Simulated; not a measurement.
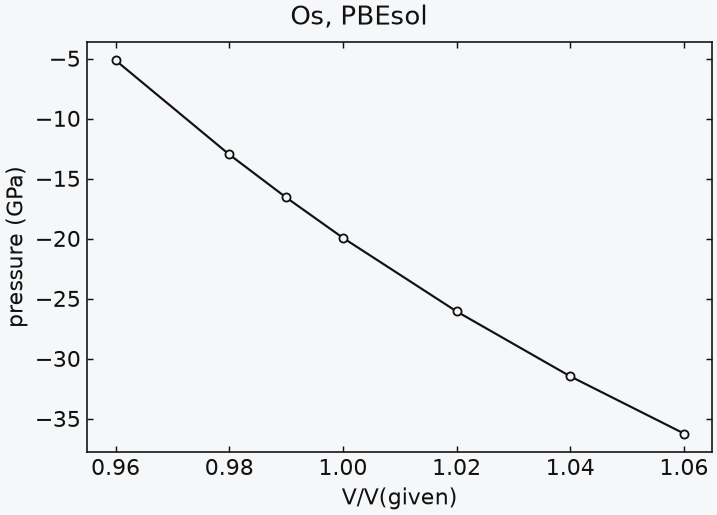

Figure. Pressure against V/V(given) for Os, space group Fm-3m (No. 225).

V(given) is 14.72 Å³/atom.

The pressure falls from −5.1 GPa at V/V(given) 0.96 to −36.2 GPa at 1.06.

How it was computed, with an electronic-structure code: periodic Kohn-Sham DFT of a crystal at fixed atoms, scaled to the stated factor times the given cell; pressure positive in compression. Level: PBEsol.

method frozen-core PAW; relativity scalar; k mesh 14×14×14; occupations Fermi–Dirac; smearing width 0.05 eV; wave cutoff 420 eV; PAW set soft_2.

Cell as given: a = 2.751 Å, b = 2.751 Å, c = 2.751 Å, α = 60.00°, β = 60.00°, γ = 60.00°; 1 atom.

Note: PAW files made with PBE; cell far from its zero-pressure volume; no spin-orbit coupling on heavy atoms; the volumes run don't bracket the minimum of the energy, so any equilibrium value is extrapolated.

Time and hardware: 7 timed runs behind this needed 2.1 to 6.5 s of wall time each (median 2.5 s), on one thread of Arm Neoverse V1 or Intel Xeon Platinum 8488C (Sapphire Rapids). The hosts were shared with other jobs. The program was a development build.
